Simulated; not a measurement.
# Fermi surface of LuNiC₂ (space group Amm2, No. 38)

Input

```yaml
crystal:
  lattice:
    - [3.44770319, 0.0, 0.0]
    - [0.0, 2.22836484, 2.95699915]
    - [0.0, -2.22836484, 2.95699915]
  atoms:
    - { symbol: Lu, position: [0.0, 0.99823287, 0.99823287] }
    - { symbol: Ni, position: [0.5, 0.38890523, 0.38890523] }
    - { symbol: C, position: [0.5, 0.85307206, 0.54479085] }
    - { symbol: C, position: [0.5, 0.54479085, 0.85307206] }
basis:
  ecutwfc: 420
kpoints:
  mp_grid: { grid: [12, 12, 12] }
hamiltonian:
  xc: lda
scf:
  occupations: { method: gaussian, width: 0.05 }
output:
  forces: true
  eigenvalues: true
  eigenstates:
    nscf_kmesh: { grid: [20, 18, 18] }
    top_band: c6
    de_dk: true
    localisation: true
  stress: true
checkpoint:
  write: ck
  compress: false
  write_wavefunctions: false
  write_every: 100000
```

Launched as:

```sh
dft run input.yaml --threads 1 --pin off --max-ram 3072MiB --backend cpu --events-out ev --progress --plain --runs-dir out
```

The calculation used an electronic-structure code, DFT LDA, scalar-relativistic, plane waves, PAW; levels and slopes on a dense k mesh at the converged density. No spin polarisation. The levels come from a k mesh of 20×18×18 points. The geometry was not relaxed (residual pressure −8 GPa). The cell comes from a database of computed structures, not from a measurement.

### 1. The sheets

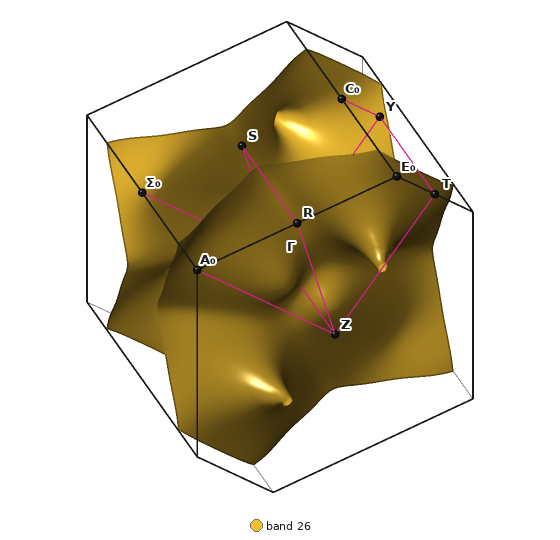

Computed Fermi surface of this crystal. One band crosses. The brighter face of a sheet looks towards empty states.

Describe the Fermi surface sheet by sheet.

Answer. One band crosses the Fermi level.

Band 26: an open sheet between a empty part that runs through the repeated zones in all directions and a filled one that does so in two. The shape of the surface of band 26 changes its kind within 0.04 eV of this level, so small parts may appear, vanish, join or separate.

How large are the density of states and the plasma frequency?

Answer. The density of states at the Fermi level is 1.0 states/eV per primitive cell. The intraband plasma frequencies along the cartesian axes x, y and z of the cell as given are 4.6, 2.4 and 2.0 eV.

### 2. Speeds

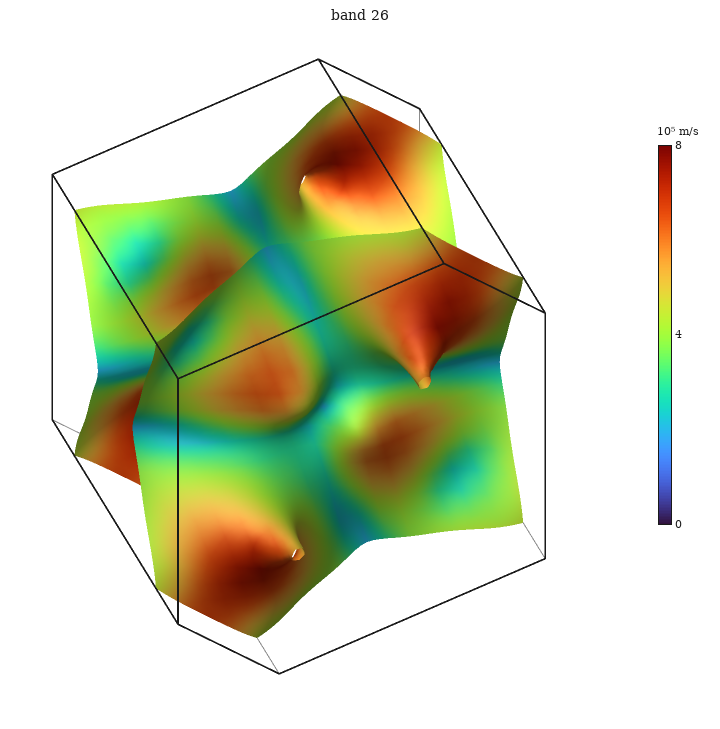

Fermi surface of this crystal, coloured by the Fermi speed.

How fast are the electrons on each sheet?

Answer. Band 26: 2.4 to 7.0 × 10⁵ m/s over most of the sheet, 4.1 × 10⁵ m/s on average over states.

### 3. Cuts and bands

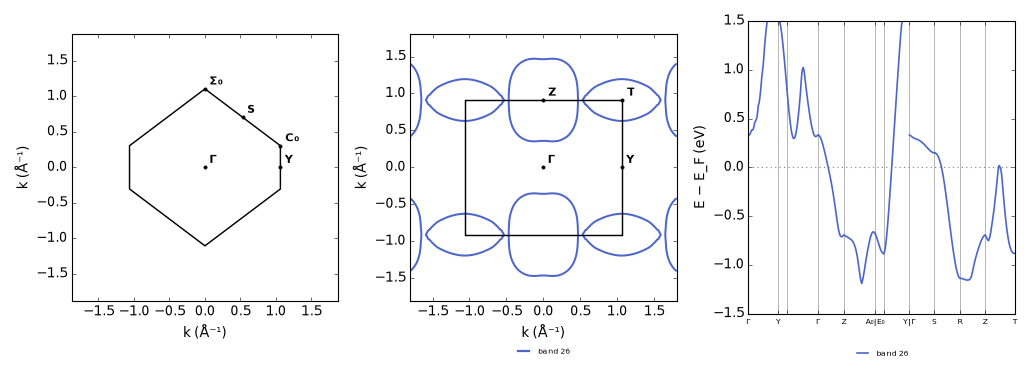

This crystal: cuts through the Fermi surface in the plane through Γ, Y and S and the plane through Γ, Y and T, and the bands that cross the Fermi level.

Give each band's level at the labelled points, in eV from the Fermi level.

Answer.
```json
{"band": "band 26", "Γ": "+0.33", "Y": "above", "T": "−0.89", "Z": "−0.70", "S": "+0.15", "R": "−1.14"}
```

Negative values are filled states; "above" and "below" lie outside the plotted window.

Spin-orbit coupling is left out; with Lu it can split, shift or remove sheets. A magnetic state wasn't tried and may lie lower. Necks and pockets thinner than about two mesh steps aren't resolved, so separate pockets may in truth be joined.

Time for the whole run: 74 s on 1 thread of AMD EPYC 9R45 96-Core Processor (Zen 5), with other jobs on the host, peak memory 0.93 GiB.
